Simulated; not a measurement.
## Single-point calculation, with input and output: EuMn2Sb2 (part 2 of 2)

Continued. System: EuMn2Sb2 (5 atoms in the cell). Method: DFT PBEsol, scalar-relativistic, plane waves, PAW, spin-polarised; cutoff 420 eV, 6×6×4 k-mesh, Gaussian smearing of 0.1 eV, collinear spins. The structure derives from an entry of the Crystallography Open Database.

```
SCF converged after 29 iterations
an eigenvalue changed by more than its tolerance at an iteration that met the thresholds in force, so the SCF went on 1 time: the last check found none over its tolerance
Magnetization: 15.7765 μB (46.3882 up, 30.6118 down)
Absolute magnetization: 16.0078 μB (∫|ρ↑−ρ↓|, with the PAW one-centre terms)
Spin contamination: 0.1763 ħ² per cell (⟨S²⟩ above its minimum at these occupations)
Per-site moments (μB) at R_I (Å): [(6.848670228957501, 1.3681600871897752), (4.04034107411655, 1.14128912007), (4.040341074116551, 1.14128912007), (-0.03418981931960722, 1.14128912007), (-0.03418981931960837, 1.14128912007)]
Free energy (F): -29218.547441 eV
Harris-Foulkes:  -29218.547441 eV  (|F-HF|=2.36e-9)
Internal energy: -29218.522550 eV  (E = F + TS)
E sigma→0 (E₀):  -29218.534995 eV
Entropy (-TS):   -0.024892 eV (-4.978 meV/atom)
Fermi energy:    9.671595 eV
--- Per-component energies (eV) ---
  E_band       = -1009.303986
  E_kinetic    = 1366.016866
  E_local      = -10403.469651  (includes V_loc(G=0)·N_el)
  E_nonlocal   = 1708.870067
  E_hartree    = 4413.345216
  E_xc         = -670.220740
  E_vxc        = -677.372030  (∫ρ·V_xc dr)
  E_paw        = -17841.459742  (= ΣΔE_a)
  E_vpaw       = -1830.040612  (= ΣTr[D̂ρ^β])
  E_aug_tail   = -0.000023  (compensation charges beyond the density's cutoff)
  E_ewald      = -7793.194389
  E_core_change = 1.589846  (= ΣΔE_core)
  E_smearing   = -0.024892  (= −TS)
  E_closure    = 0.000000  (closes the sum)
  Σ components = -29218.547441   (vs F -29218.547441, Δ=0.00e0)
--- Forces (eV/Å), atoms counted from 1 ---
  atom   1  Eu     0.00000000     0.00000000     0.00000000
  atom   2  Mn    -0.00000000     0.00000000     0.08204258
  atom   3  Mn     0.00000000    -0.00000000    -0.08204258
  atom   4  Sb    -0.00000000     0.00000000     0.06872213
  atom   5  Sb     0.00000000     0.00000000    -0.06872213
  max |Σ_I F_I| component: 2.10e-30 eV/Å
--- Stress (GPa, compression-positive) ---
       -4.594406      -0.000000      -0.000000
       -0.000000      -4.594406       0.000000
       -0.000000       0.000000      -3.972026
  P = ⅓ Tr σ = -4.3869 GPa (-43.869 kbar)
--- Band table (eV; the first three rows and the last of 48) ---
  k-point 0 ↑: bands = ["-71.7119", "-71.7098", "-40.5969", "-40.5969", "-40.5874", "-40.5874", "-40.5734", "-40.5645", "-31.7127", "-18.7043", "-18.7043", "-18.7043", "-18.7043", "-18.6985", "-18.6983", "-18.6800", "-18.6800", "-18.6793", "-18.6793", "-10.4982", "-10.4424", "-10.4424", "-0.6163", "0.4189", "5.0004", "5.9666", "5.9666", "6.0298", "6.0298", "6.0925", "6.6718", "6.6718", "6.9903", "7.0914", "7.0914", "9.0711", "9.0711", "9.1111", "9.2268", "9.2268", "9.3480", "9.3574", "9.3574", "9.3803", "10.6690", "10.8330", "10.8650", "10.8650", "11.3688", "11.4521", "11.6547", "11.6547", "12.5369", "12.5369", "14.1245"]
  k-point 1 ↑: bands = ["-71.7119", "-71.7098", "-40.5969", "-40.5969", "-40.5874", "-40.5874", "-40.5734", "-40.5645", "-31.7128", "-18.7048", "-18.7048", "-18.7038", "-18.7038", "-18.6987", "-18.6981", "-18.6799", "-18.6799", "-18.6794", "-18.6794", "-10.4983", "-10.4424", "-10.4424", "-0.5045", "0.2442", "5.1768", "5.9284", "5.9284", "6.0584", "6.0584", "6.1686", "6.6967", "6.6967", "6.9832", "7.0796", "7.0796", "8.9809", "9.1232", "9.1232", "9.2743", "9.2743", "9.3393", "9.3577", "9.3577", "9.3803", "9.6205", "10.4720", "10.4720", "11.1638", "11.6744", "11.7211", "11.7211", "12.2746", "12.9798", "12.9798", "14.2782"]
  k-point 2 ↑: bands = ["-71.7119", "-71.7098", "-40.5969", "-40.5969", "-40.5874", "-40.5874", "-40.5734", "-40.5645", "-31.7128", "-18.7051", "-18.7051", "-18.7036", "-18.7036", "-18.6988", "-18.6980", "-18.6798", "-18.6798", "-18.6795", "-18.6795", "-10.4985", "-10.4424", "-10.4424", "-0.2982", "-0.0215", "5.3475", "5.9022", "5.9022", "6.0758", "6.0758", "6.2872", "6.7212", "6.7212", "6.9760", "7.0674", "7.0674", "8.6485", "9.1518", "9.1518", "9.2988", "9.3546", "9.3546", "9.3803", "9.3980", "9.3991", "9.3991", "10.1303", "10.1303", "11.0787", "11.7031", "11.7031", "11.8644", "13.0686", "13.7843", "13.7843", "14.0367"]
  k-point 23 ↓: bands = ["-67.4475", "-67.4475", "-36.4054", "-36.4054", "-36.3923", "-36.3822", "-36.3822", "-36.3775", "-28.6437", "-18.7115", "-18.7113", "-18.7113", "-18.7095", "-18.7031", "-18.7031", "-18.6886", "-18.6884", "-18.6884", "-18.6881", "-8.2112", "-8.2112", "-8.1781", "0.6644", "0.6644", "6.0554", "6.0554", "6.6937", "6.9170", "7.7724", "7.7724", "9.5705", "9.8884", "9.9225", "9.9225", "10.4658", "10.7203", "10.7203", "11.1285", "11.1285", "11.6418", "12.8505", "12.8505", "13.0985", "13.8281", "13.8281", "13.8635", "14.0412", "14.0904", "14.0904", "14.1724", "14.8912", "14.8912", "15.1793", "15.4363", "15.4363"]
--- Löwdin populations: 5 sites ---
  site symbol       q [e]    m [muB]
     0     Eu     17.0266     7.1559
     1     Mn     14.1571     4.2838
     2     Mn     14.1571     4.2838
     3     Sb     15.6377    -0.0161
     4     Sb     15.6377    -0.0161
  spilling = 0.004985 (of n_electrons = 77.000000)
--- Occupation matrices: 1 shell (Löwdin-built; ε = 2.00e-2, provisional) ---
  Eu0 f_4F: site group D3d (-3m)
  Eu0 f_4F up     Tr n = 6.8183  λ = 0.956 0.956 0.959 0.982 0.984 0.984 0.997  [3× z(x2-y2) 0.27 Eu(0.67) | 4× x(x2-3y2) 0.25 Eu(0.50)]
  Eu0 f_4F dn     Tr n = 0.0208  λ = 0.001 0.002 0.002 0.002 0.004 0.005 0.005  [7× z3 0.14 Eu(0.57)]
  Tr n, λ and their labels are of the run-group-symmetrised matrices; stabiliser: 12 of 24 elements of G0×{1,Θ} (closed), max defect 5.7e-15 at τ = 4.2e-3
```

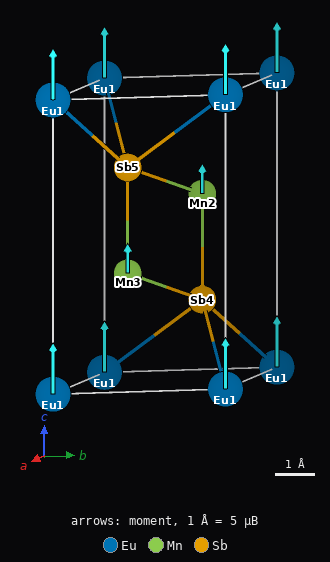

*Magnetic moments of the sites as teal arrows (ball-and-stick view of the cell of the calculation, seen slightly off an axis; atoms are numbered from 1 in the order of the input); small moments hardly show. The run is collinear, so the axis drawn is arbitrary.*

Site moments: Eu1 (6.85 μB); Mn2, Mn3 (4.04 μB). They are counted near the atoms and needn't add up to the moment of the cell.

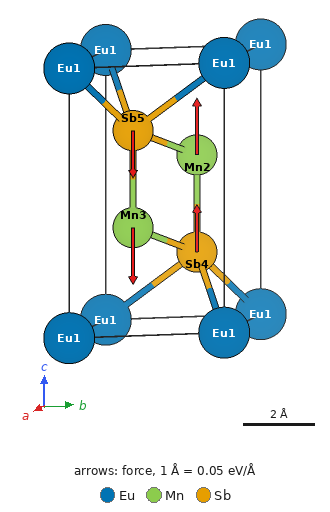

*Forces on the atoms as red arrows (ball-and-stick view of the cell of the calculation, seen slightly off an axis; atoms are numbered from 1 in the order of the input).*

The largest act on Mn2, Mn3 (0.08 eV/Å); Sb4, Sb5 (0.07 eV/Å). The geometry is not a stationary point of this energy.

The run was set up as follows.

Input
```yaml
crystal:
  lattice:
    - [4.58518449, 0.0, 0.0]
    - [-2.29259225, 3.97088625, 0.0]
    - [0.0, 0.0, 7.68544862]
  atoms:
    - { symbol: Eu, position: [0.0, 0.0, 0.0], spin: 7.0 }
    - { symbol: Mn, position: [0.3333333333, 0.6666666667, 0.62], spin: 3.5 }
    - { symbol: Mn, position: [0.6666666667, 0.3333333333, 0.38], spin: 3.5 }
    - { symbol: Sb, position: [0.3333333333, 0.6666666667, 0.26] }
    - { symbol: Sb, position: [0.6666666667, 0.3333333333, 0.74] }
basis:
  ecutwfc: 420
kpoints:
  mp_grid: { grid: [6, 6, 4] }
hamiltonian:
  xc: pbesol
scf:
  occupations: { method: gaussian, width: 0.1 }
  lower_state_search: "off"
output:
  forces: true
  stress: true
  eigenvalues: true
  populations: true
  hubbard: { sites: [{ species: Eu, l: f }] }
magnetization:
  spin_polarized: true
```

Command:
```bash
dft run input.yaml --threads 8 --pin off --max-ram 14336MiB --backend cpu --events-out ev --progress --plain --runs-dir out
```

Summary

- outcome: converged
- space group (tolerance 0.01 Å): P-3m1 (164)
- electrons treated: 77
- free energy: −29218.5474 eV
- Fermi energy: 9.672 eV
- gap on the k-point mesh: none (metallic)
- net moment of the cell: 15.78 μB
- integrated absolute moment: 16.01 μB
- pressure: −4.39 GPa
- largest force (length of the vector): 0.082 eV/Å
- hardware: 8 threads of Arm Neoverse V2, 24 GiB of memory available, shared host
- wall time: 9.5 s (CPU time 66 s)
- peak memory: 0.9 GiB

Notes

The electronic state found may not be the lowest one.
